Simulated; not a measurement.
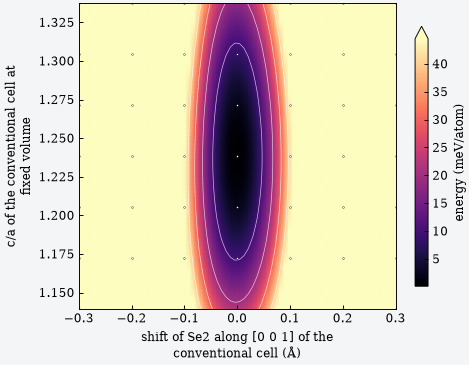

PtSe₂ (P-3m1, No. 164; 3 atoms in the cell). 
- The energy is mapped over a free internal coordinate and the cell.
- Coordinates scanned: (1) shift of Se2 along [0 0 1] of the conventional cell, Cartesian (0 0 1), its symmetry partners moved as symmetry demands (measured in the relaxed cell); (2) c/a of the conventional cell at fixed volume.
- Nothing is relaxed (all other coordinates fixed).
- The scan uses a 7 × 7 grid.
- Points are written as (first, second).
- All energies are given in meV/atom relative to the lowest grid point.
- 4 points of the grid have a gap on the k-mesh.
- Theory: DFT PBEsol+D3(BJ), scalar-relativistic, plane waves, PAW. Settings: cutoff 420 eV, k-mesh 12×12×8 in the order of the run's cell vectors, gaussian smearing 0.15 eV, no spin polarisation.

In the figure: a smooth colour map with a few white contour lines, dots at the grid points, one colour for all values above the top of the scale. Between grid points the surface is interpolated.

> Where is the minimum, and how stiff is the well along each coordinate?

The interpolated minimum is at the first coordinate ≈ 0.00 Å, the second coordinate ≈ 1.238. The curvatures there are about 27 eV/Å² and 12 eV, with a cross term of about 0 eV/Å (per cell of 3 atoms). Round the minimum the two coordinates are nearly uncoupled.

PAW datasets: the set soft_1.

The run behind this (3 atoms in its input) took 11 min of wall time on one thread of Arm Neoverse V1. Launch command: `dft run input.yaml --threads 1 --pin off --max-ram 2048MiB --backend cpu --events-out ev --progress --plain --runs-dir out`. The host was shared with other jobs. The program was a development build.
